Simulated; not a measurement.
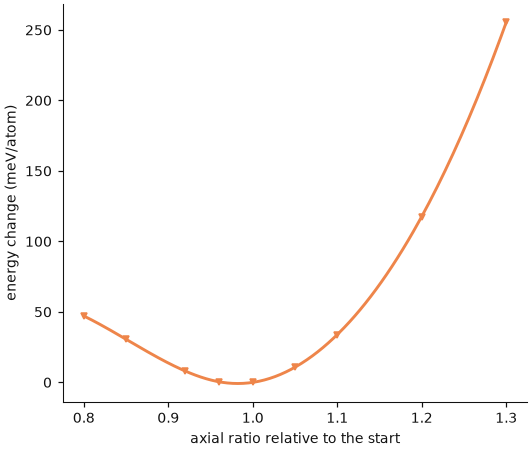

Plotted: energy change against relative axial ratio.

Calculation: deformation of a crystal at fixed volume, lengths along the axis scaled against those across it, fractional coordinates fixed, by plane-wave density functional theory with PAW datasets, free energies less that of the undisturbed cell, pressure positive in compression; scalar-relativistic. Level: PBEsol, no spin polarisation.

**For which of these solids was it computed?**
A. TiSi, Amm2 (No. 38), 14.7 Å³/atom, path axial
B. Rh, Fm-3m (No. 225), 13.8 Å³/atom, path trigonal
C. Ag, Im-3m (No. 229), 18.2 Å³/atom, path tetragonal

A, TiSi: energy change from 0 meV/atom to 255 meV/atom. The others give: Rh, energy change from 0 meV/atom to 5040 meV/atom; Ag, energy change from −34 meV/atom to 289 meV/atom.

For Ag, limits of the calculation: reference crystal is not relaxed.

For Rh, limits of the calculation: reference crystal is not relaxed.

For TiSi, limits of the calculation: reference crystal is not relaxed; the atomic fractions, and in a volume scan the shape, are frozen while scaling, which makes layered, chain and framework solids too stiff.

Timing: 31 of the runs behind this (PBEsol single point) needed 1.9 to 44 s of wall time each (median 12 s), on one thread of various AMD EPYC and Intel Xeon processors. Launch command: `dft run input.yaml --threads 1 --pin off --max-ram 2560MiB --backend cpu --events-out ev --progress --plain --runs-dir out`. The hosts were shared with other jobs. The program was a development build.
